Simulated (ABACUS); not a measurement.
# MgB2: 7 runs along one coordinate

System: MgB2 (P6/mmm, 3 atoms in the cell).
Method: Kohn-Sham DFT of a periodic cell, PBE, PseudoDojo NC SR 0.4.1 PBE standard, no spin polarisation (ABACUS 3.10.1).

The 7 runs differ only in the geometry, by an even scaling of the cell at fixed fractional positions. The structure derives from an entry of the Crystallography Open Database.

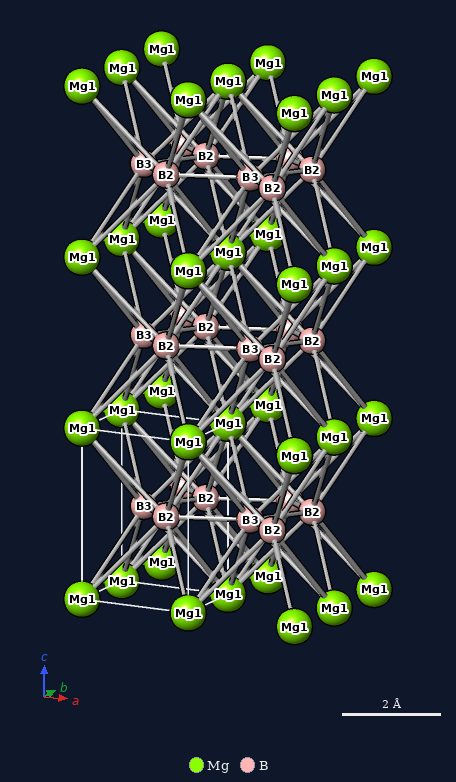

Figure 1. The structure of run 4 (ball-and-stick view of the cell of the calculation, repeated 2 × 2 × 3, seen slightly off an axis; atoms are numbered from 1 in the order of the input).

## Input of run 4
```
INPUT_PARAMETERS
suffix              MgB2
calculation         scf
basis_type          pw
pseudo_dir          ./
symmetry            1
dft_functional      pbe
ecutwfc             84
pseudo_rcut         10
nspin               1
nbands              12
ks_solver           dav
smearing_method     fd
smearing_sigma      0.00367493
scf_thr             1e-08
scf_nmax            100
mixing_type         broyden
mixing_beta         0.7
cal_force           1
cal_stress          1
kpar                4
```

## File STRU of run 4
```
ATOMIC_SPECIES
Mg 24.3050 Mg.upf
B 10.8100 B.upf

LATTICE_CONSTANT
1.8897261246

LATTICE_VECTORS
3.0850000000 0.0000000000 0.0000000000
-1.5425000000 2.6716883707 0.0000000000
0.0000000000 0.0000000000 3.5230000000

ATOMIC_POSITIONS
Direct

Mg
0.0
1
0.0000000000 0.0000000000 0.0000000000 1 1 1

B
0.0
2
0.6666666667 0.3333333333 0.5000000000 1 1 1
0.3333333333 0.6666666667 0.5000000000 1 1 1
```

## File KPT of run 4
```
K_POINTS
0
Gamma
10 10 8 0 0 0
```

Command:
```bash
OMP_NUM_THREADS=1 mpirun -np 4 abacus > log
```

Run 6 differs from it as follows:
```diff
-3.0850000000 0.0000000000 0.0000000000
--1.5425000000 2.6716883707 0.0000000000
-0.0000000000 0.0000000000 3.5230000000
+3.1255967608 0.0000000000 0.0000000000
+-1.5627983804 2.7068461969 0.0000000000
+0.0000000000 0.0000000000 3.5693605797
```

## Results, with one run withheld

| run | volume per atom (Å³) | free energy per atom, from the lowest run given (meV) | pressure (GPa) |
| --- | --- | --- | --- |
| 1 | 9.098 | 14.59 | 9.39 |
| 2 | 9.292 | 5.53 | 5.64 |
| 3 | 9.485 | 0.79 | 2.23 |
| 4 | 9.679 | 0.00 | −0.89 |
| 5 | 9.873 | 2.80 | −3.73 |
| 6 | 10.066 | ? | ? |
| 7 | 10.260 | 17.94 | −8.67 |

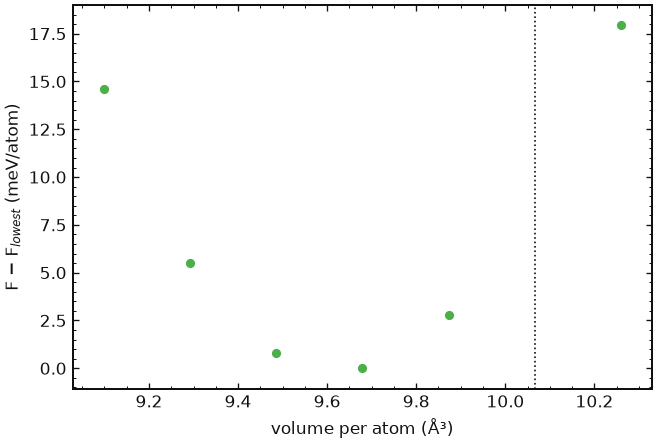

Figure 2. Free energy per atom of the runs given; the dotted line marks run 6.

Fit the runs given and predict run 6.

A cubic polynomial in V^(−2/3) (the Birch–Murnaghan form), fitted to the 6 runs given, misses them by at most 0.01 meV per atom. With x = V^(−2/3) − 0.22136 Å⁻², it reads F = −0.13469 + 136.35 x + 2.0948e+05 x² − 2.1402e+05 x³ (meV per atom). At run 6 it gives 8.86 meV per atom, and the run itself gives 8.88. The slope of the fit gives a pressure −dF/dV of −6.30 GPa there, and the run prints −6.31 GPa. The fit has its minimum at 9.623 Å³ per atom, where V d²F/dV² gives 152 GPa. Cell shape and fractional positions are held, so this is the stiffness under even scaling; the relaxed bulk modulus wasn't computed.

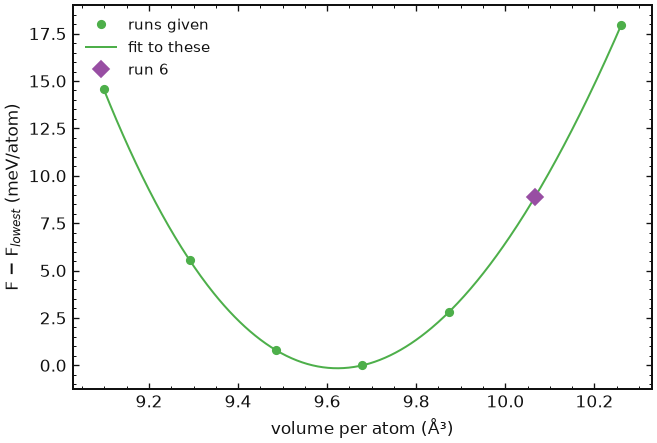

Figure 3. The fit and the withheld run.

## Some lines of the output (run 6)
```
[...]
                          Volume (Bohr^3) = 203.79
                             Volume (A^3) = 30.1986
 E_Fermi        0.5816562971         7.9138399187
 E_Fermi        0.6532680210         8.8881674071
 E_Fermi        0.6462529995         8.7927231429
 E_Fermi        0.6468279065         8.8005451536
 E_Fermi        0.6466815869         8.7985543734
 E_Fermi        0.6466627647         8.7982982837
 E_KS(sigma->0) -130.5815642212      -1776.6533271617
 E_Fermi        0.6466597296         8.7982569892
 final etot is -1776.6562231 eV
 EFERMI = 8.7982569892 eV
 TOTAL-PRESSURE: -63.144876 KBAR
 !FINAL_ETOT_IS -1776.6562231230245743 eV
```

Run times: 7 timed runs behind this (PBE equation of state; inputs of 3 atoms) took 6.5 to 6.8 s of wall time each (median 6.7 s), on 4 MPI ranks of Intel Xeon Platinum 8488C (Sapphire Rapids). The hosts were shared, so the times are rough.
